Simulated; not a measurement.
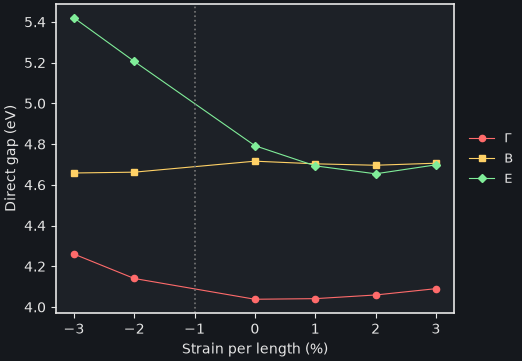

Direct gap at each named k point. The names follow the standardised cell of this lattice; in reduced coordinates of the cell that was run, B is (0, 0, 0.5) and E is (−0.5, 0.5, 0.5). One run is left out (dotted line).

System: monoclinic ZrO2, space group P2_1/c, 12 atoms in the cell, relaxed with r2SCAN; unstrained, a = 5.15 Å, b = 5.23 Å, c = 5.33 Å, α = 90.00°, β = 99.41°, γ = 90.00°. All lengths are scaled by the strain listed, and the atoms are relaxed again with r2SCAN. Points keep the names and reduced coordinates of the unstrained primitive cell. Computed with an electronic-structure code: PBE, built-in PAW set, no spin polarisation, no spin-orbit coupling, 6×6×6 k mesh, 420 eV cutoff, Fermi-Dirac smearing of 0.02 eV.

| strain | Γ (eV) | B (eV) | E (eV) |
| --- | --- | --- | --- |
| −3 % | 4.26 | 4.66 | 5.42 |
| −2 % | 4.14 | 4.66 | 5.21 |
| 0 % | 4.04 | 4.72 | 4.79 |
| +1 % | 4.04 | 4.70 | 4.69 |
| +2 % | 4.06 | 4.70 | 4.65 |
| +3 % | 4.09 | 4.71 | 4.70 |

Question: Estimate the values at −1 %.

Answer: Fits through the other points give 4.08 eV at Γ, 4.69 eV at B and 4.95 eV at E (parabolas). The run itself gives 4.06, 4.69 and 4.98 eV, within 0.03 eV of the estimates.

The smallest gap over all k points computed is 4.06, 3.87, 3.72, 3.66, 3.67, 3.70 and 3.82 eV in turn; it lies up to 0.37 eV under the lowest value plotted. LDA, GGA and most meta-GGA functionals understate gaps. A is left out: the lowest level there has a kink along the series, as when two levels cross.

Timing: 7 timed runs behind this (PBE single point; inputs of 12 atoms) took 3.4 to 14 s of wall time each (median 5.4 s), on one NVIDIA H100 GPU, with 2 threads of AMD EPYC 7R13 (Zen 3). The hosts were shared, so the times are rough. The program was a development build.
